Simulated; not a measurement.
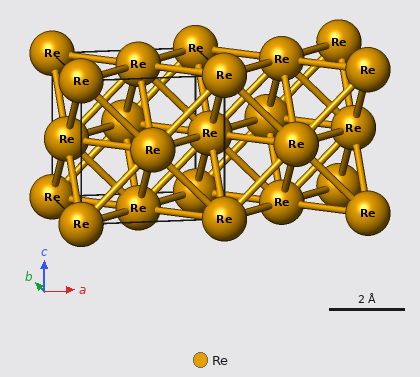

Figure 1. The structure as given in the input (ball-and-stick view of the cell 4 times as large as that of the calculation, set on its symmetry axes, repeated 2 × 1 × 1, seen slightly off an axis).

## Re: band-structure calculation

- system: Re (1 atom in the cell)
- method: DFT, r2SCAN, PAW with the program's default frozen-core files, scalar-relativistic, no spin polarisation

The structure derives from an entry of the Crystallography Open Database. It belongs to a series of runs on one base structure; here: functional r2scan, PAW files.

Input:
```yaml
crystal:
  lattice:
    - [0.0, 1.975, 1.975]
    - [1.975, 0.0, 1.975]
    - [1.975, 1.975, 0.0]
  atoms:
    - { symbol: Re, position: [0.0, 0.0, 0.0] }
kpoints:
  mp_grid: { grid: [14, 14, 14] }
  band_path:
    path:
      - [0.0, 0.0, 0.0]
      - [0.5, 0.0, 0.5]
      - [0.625, 0.25, 0.625]
      - [0.375, 0.375, 0.75]
      - [0.0, 0.0, 0.0]
      - [0.5, 0.5, 0.5]
      - [0.5, 0.25, 0.75]
      - [0.5, 0.0, 0.5]
    npoints: 5
scf:
  occupations: { method: fermi_dirac, width: 0.03 }
hamiltonian:
  xc: r2scan
  pseudopotentials: { kind: paw }
output:
  forces: true
  stress: true
  eigenvalues: true
  efg: { contact_densities: true }
```

Run on 1 thread of an x86-64 CPU, shared host.

Output:
```
Re: output.efg is read without spin–orbit coupling, which moves field gradients at and beside such atoms by some per cent and up to a factor of two; PAW files take it under magnetization.noncollinear and magnetization.spin_orbit
Engine: dft, x86_64-unknown-linux-gnu
Pseudopotentials: kind: paw
Pseudopotential: Re, paw, valence charge 15, recommended cutoff 500 eV (meta_gga), Re.paw
Functional definition: r2SCAN
  parameter k0 = 0.174
  parameter k1 = 0.065
  parameter a1 = 4.9479
  exchange = r2scan_x(k0 = k0, k1 = k1, a1 = a1)
  correlation = r2scan_c
Crystal: 1 atoms, lattice volume = 15.407 Å³
Basis set: ecut = 500 eV, 387 PW (Γ), exchange–correlation on 96×96×96 points (64 copies of the dense FFT grid, shifted against one another)
Bands: 12, of which v1, the nominal top of the filled ones, is band 8 counted from 1 (7 counted from 0)
Symmetry: 48 space group operations
Space group: Fm-3m (ITA 225), of the structure as read, at distance tolerance 2.5e-5 Å
k-points: 104 of 2744
Non-local potential: Re, projectors of the file, l = 0: 3, l = 1: 2, l = 2: 2, l = 3: 1
PAW form: soft (Blöchl's): semilocal exchange-correlation on the pseudo side does not see the compensation charge
PAW frozen core: Re, regenerated for the run's functional (the file was generated under x = pbe(κ = 0.804, μ = 0.2195149727645171), c = pbe(β = 0.06672455060314922))
PAW one-centre angular grid: Re, 590 points (default); XC on 160 Gauss nodes
Initial density: superposition of atomic densities (neutral atoms: chi_scale 0, normalization atom), corrected by the library's trained network
Initial wavefunctions: pseudopotential atomic-orbital guess
Functional: x = r2scan, c = r2scan; τ floored in thin density (d = 2e-4 eV/Å³)
SCF iter   1: F=—  HF=-10880.700622 eV  |F-HF|=—  |Δ(HF+E_count)|=         —  Δρ=1.02e-2  dr2=6.51e-3  dr2_τ=7.31e-2  ethr=1.77e-3  ⟨swp⟩=5.7  Hψ=7424  notcnv=0
preconditioner: auto → none  [metal: Δε(μ)=0.062 eV  Ē_g=11.459 eV  σ=0.030 eV  W_gap=0.41  n_scr=0 (ndim 8)  ℏωp=25.0 eV  f_vac=0.000  D(μ)=1.33/eV (n_scr^D=14)]
SCF iter   2: F=—  HF=-10880.712175 eV  |F-HF|=—  |Δ(HF+E_count)|=   1.16e-2  Δρ=5.11e-3  dr2=8.62e-4  dr2_τ=2.84e-4  ethr=4.34e-5  ⟨swp⟩=2.1  Hψ=2901  notcnv=0  defer=31
SCF iter   3: F=—  HF=-10880.713464 eV  |F-HF|=—  |Δ(HF+E_count)|=   1.29e-3  Δρ=1.96e-3  dr2=1.35e-4  dr2_τ=2.97e-5  ethr=5.75e-6  ⟨swp⟩=2.0  Hψ=1799  notcnv=0  defer=31
SCF iter   4: F=—  HF=-10880.713692 eV  |F-HF|=—  |Δ(HF+E_count)|=   2.28e-4  Δρ=9.82e-5  dr2=3.63e-7  dr2_τ=2.14e-7  ethr=8.99e-7  ⟨swp⟩=3.0  Hψ=2001  notcnv=0  defer=31
SCF iter   5: F=—  HF=-10880.713693 eV  |F-HF|=—  |Δ(HF+E_count)|=   6.76e-7  Δρ=1.02e-5  dr2=7.19e-9  dr2_τ=1.08e-9  ethr=2.42e-9  ⟨swp⟩=2.8  Hψ=1968  notcnv=0  defer=31
SCF iter   6: F=-10880.713693 eV  HF=-10880.713693 eV  |F-HF|=4.00e-11  |Δ(HF+E_count)|=   6.28e-9  Δρ=8.18e-7  dr2=2.53e-11  dr2_τ=2.71e-11  ethr=4.79e-11  ⟨swp⟩=3.1  Hψ=4530  notcnv=0
SCF 1 converged in 6 iterations: F = -10880.713693 eV  dr2 = 2.53e-11
  greatest PAW one-centre occupation: 1.000 electrons in one spin orbital (limit 2), on the Re atom at site 0 (counted from 0), in its partial waves of l = 0
```

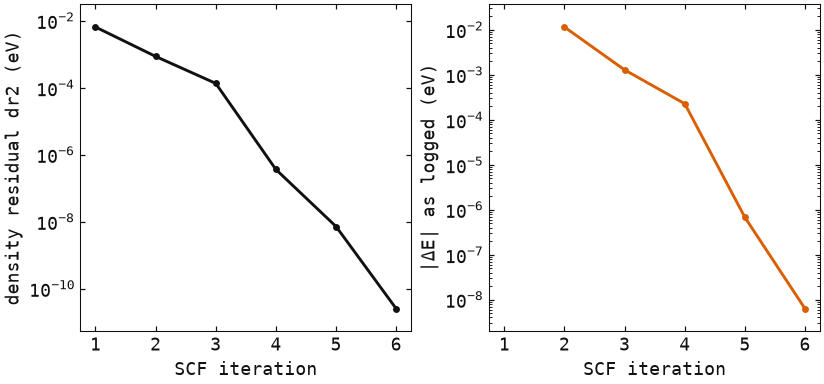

Figure 2. Convergence of the self-consistent field: density residual dr2 and size of the energy change against the SCF iteration. The residual falls at every step.

```
NSCF: frozen V_eff on 36 k-points
SCF converged after 6 iterations
Free energy (F): -10880.713693 eV
Harris-Foulkes:  -10880.713693 eV  (|F-HF|=4.00e-11)
Internal energy: -10880.710094 eV  (E = F + TS)
E sigma→0 (E₀):  -10880.711893 eV
Entropy (-TS):   -0.003599 eV (-3.599 meV/atom)
Fermi energy:    22.834005 eV
--- Per-component energies (eV) ---
  E_band       = -105.037053
  E_kinetic    = 539.050034
  E_local      = -796.619783  (includes V_loc(G=0)·N_el)
  E_nonlocal   = 49.436849
  E_hartree    = 283.233007
  E_xc         = -385.985527
  E_vxc        = -339.378420  (∫ρ·V_xc dr)
  E_paw        = -8689.026251  (= ΣΔE_a)
  E_vpaw       = -141.702160  (= ΣTr[D̂ρ^β])
  E_aug_tail   = -0.000034  (compensation charges beyond the density's cutoff)
  E_vtau       = 17.710346  (kinetic-family band-sum trace: ∫τ·v_τ [+ j·A + Jᵃ·Aᵃ] dr)
  E_ewald      = -1880.327519
  E_core_change = -0.470871  (= ΣΔE_core)
  E_smearing   = -0.003599  (= −TS)
  E_closure    = 0.000000  (closes the sum)
  Σ components = -10880.713693   (vs F -10880.713693, Δ=0.00e0)
--- Forces (eV/Å), atoms counted from 1 ---
  atom   1  Re    -0.00000000     0.00000000    -0.00000000
  max |Σ_I F_I| component: 2.26e-32 eV/Å
--- Stress (GPa, compression-positive) ---
      -15.311486       0.000000       0.000000
        0.000000     -15.311486       0.000000
       -0.000000      -0.000000     -15.311486
  P = ⅓ Tr σ = -15.3115 GPa (-153.115 kbar)
--- PAW observables at the nuclei: V_zz in 10²¹ V/m², potentials from the cell's mean, atoms counted from 1 ---
  atom   1  Re V_zz =    +0.000000   η = 0.0000   by run symmetry: forbidden
            electrostatic potential = -15142.605678 V   contact ρ = 9539190.501677 e/Å³
--- Band table (eV; the first three rows and the last of 104) ---
  k-point 0: bands = ["-59.2215", "-19.8955", "-19.8955", "-19.8955", "12.4937", "20.9460", "20.9460", "20.9460", "24.1474", "24.1474", "36.3630", "42.1153"]
  k-point 1: bands = ["-59.2162", "-19.9542", "-19.9031", "-19.9031", "12.7318", "20.7829", "21.0535", "21.0535", "24.0614", "24.0614", "36.8142", "41.0905"]
  k-point 2: bands = ["-59.2015", "-20.1168", "-19.9244", "-19.9244", "13.4024", "20.4029", "21.3040", "21.3040", "23.9149", "23.9149", "37.9020", "39.4524"]
  k-point 103: bands = ["-59.0790", "-20.7022", "-20.5587", "-20.3159", "17.7774", "18.8808", "20.3150", "23.3025", "27.2462", "32.6679", "32.9821", "34.0072"]
```

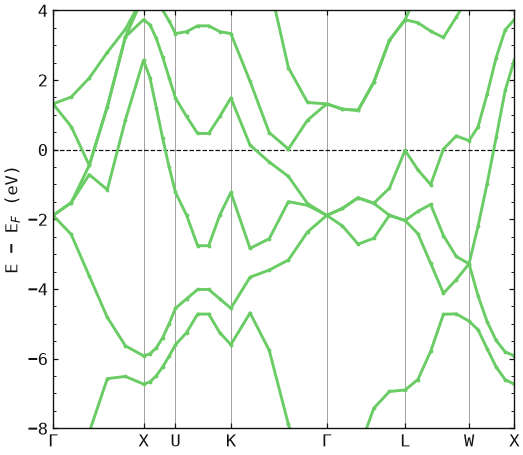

Figure 3. Band structure along Γ–X–U–K–Γ–L–W–X, with energies from the Fermi level. Bands cross the Fermi level: a metal at this level of theory.

Results in brief:

| quantity | value |
| --- | --- |
| outcome | converged |
| space group (tolerance 0.01 Å) | Fm-3m (225) |
| electrons treated | 15 |
| free energy | −10880.7137 eV |
| Fermi energy | 22.834 eV |
| pressure | −15.31 GPa |
| field gradient V_zz (10²¹ V/m²) | zero at all sites |
| electronic character | metal |
| largest force (length of the vector) | under 0.001 eV/Å |
| wall time | 6.8 s |
| peak memory | 0.54 GiB |

Notes:

Warnings of the run: the field gradients leave out spin–orbit coupling. Spin–orbit coupling is left out, which matters for Re. The cell is under a tension of 15.3 GPa at this level, so it is not at its volume of zero pressure.
